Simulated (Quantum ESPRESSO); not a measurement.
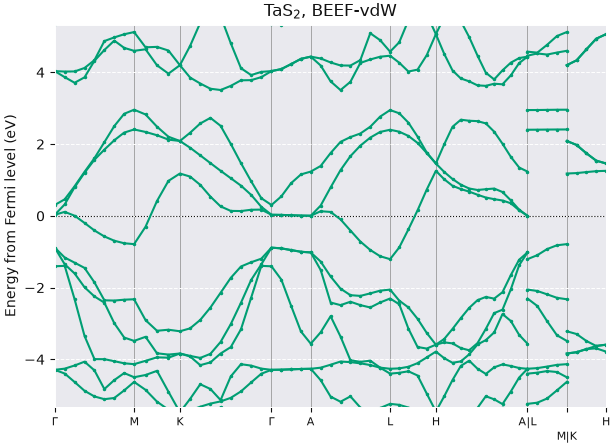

Band structure. Energies are counted from the Fermi level.

Q: What lattice type does the k path imply?

A: A hexagonal (primitive) lattice: the path Γ–M–K–Γ–A–L–H–A|L–M|K–H runs through the special points of its Brillouin zone.

Structure: CdI2-type TaS₂, space group P-3m1 (No. 164), 3 atoms in the cell; a = 3.350 Å, c = 5.860 Å (hexagonal axes).

Quantum ESPRESSO 7.5; BEEF-vdW, PseudoDojo 0.4.1 SR PBE standard, no spin polarisation, no spin-orbit coupling, 9×9×5 k mesh, 789 eV cutoff, Fermi-Dirac smearing of 0.05 eV.

Q: Metal, semiconductor or insulator?

A: A metal: bands cross the Fermi level along this path.

Q: Which levels at L lie nearest to the Fermi level?

A: At L the nearest levels lie 1.21 eV below and 2.40 eV above the Fermi level.

The potentials were made for another functional. Spin-orbit coupling is left out, which matters for Ta. The k mesh is thin for a metal, so its Fermi level is uncertain. The cell is at 9 GPa in this functional. Bands are joined in order of energy, so crossings between the computed points show as kinks or gaps.

Timing: the BEEF-vdW band structure behind this (3 atoms in its input) needed 3.2 min (wall time) on one thread of Intel Xeon Platinum 8581C (Emerald Rapids). The host was shared with other jobs, which can slow a run.
